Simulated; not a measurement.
Given this structure:

```xyz
2
Lattice="2.9500 0.0000 0.0000 -1.4750 2.5548 0.0000 0.0000 0.0000 4.6800" Properties=species:S:1:pos:R:3 pbc="T T T"
Ti    0.0000    1.7032    1.1700
Ti    1.4750    0.8516    3.5100
```

> Before looking at a picture, describe the arrangement of atoms.

The element is titanium. It is primitive hexagonal, space group P6_3/mmc (No. 194). It belongs to the family called hexagonal close-packed (Mg type). The cell holds two atoms. Each Ti has twelve Ti in an anticuboctahedral arrangement at 2.89 to 2.95 Å. The bonds build a three-dimensional framework.

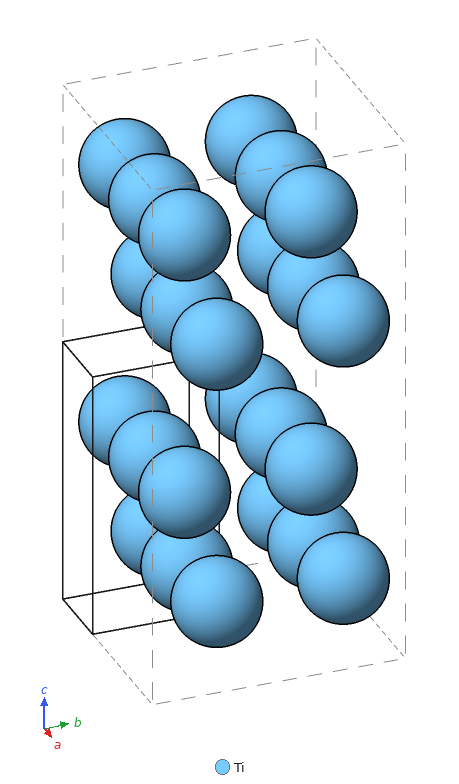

The image is a spheres-only drawing of a crystal, viewed slightly off an axis. The conventional unit cell (solid box) is repeated to 3×2×2 cells.

The model was built from a structure based on an entry of the Crystallography Open Database. Earlier steps of the study may have refined or changed the cell and positions. It went into a calculation with the program.

Timing: a run of the PBE single point behind this (2 atoms in its input) took 0.86 s of wall time on one thread of Arm Neoverse V2. The host was shared with other jobs. The program was a development build.
